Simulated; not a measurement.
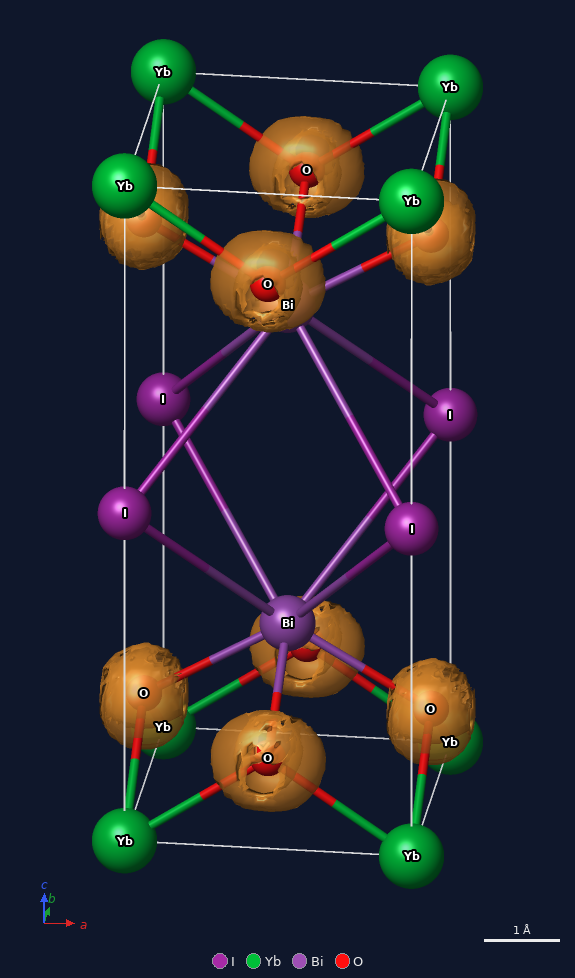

Figure. YbBi₂IO₄. Isosurface of the ELF at 0.8 (orange), seen at an oblique angle. Only the valence region is drawn (cores and ρ < 0.01 e/Å³ removed). Sticks mark near contacts.

Space group P4/mmm; not relaxed (largest force 0.5 eV/Å); computed pressure about 4 GPa in this cell; computed without spin polarisation; no Hubbard U on the f states and no spin–orbit coupling.

All numbers below come from an electronic-structure code, DFT, PAW plane waves, PBE.

Q: What do the ELF domains correspond to?

A: The ELF exceeds this value in four regions wrapped around O (the valence shell of each), counted in one cell of 8 atoms. Any copies at cell faces, edges or corners count once. Along the contacts the grid gives the following. Bi–O (2.25 Å): the ELF peaks at about 0.80 in the valence shell of O, 0.6 Å from its nucleus, and drops to about 0.25 between the two atoms: no localised pair shows between them. Yb–O (2.35 Å): the ELF peaks at about 0.85 in the valence shell of O, 0.6 Å from its nucleus, and drops to about 0.10 between the two atoms (no shared electron pair shows on this line).

Run time: the run behind this (8 atoms in its input) took 62 s on one thread of Intel Xeon Platinum 8375C (Ice Lake), with a peak memory of 0.69 GiB. The command was `dft run input.yaml --threads 1 --pin off --max-ram 2560MiB --backend cpu --events-out ev --progress --plain --runs-dir out`. The host was shared, and the program was a development build.
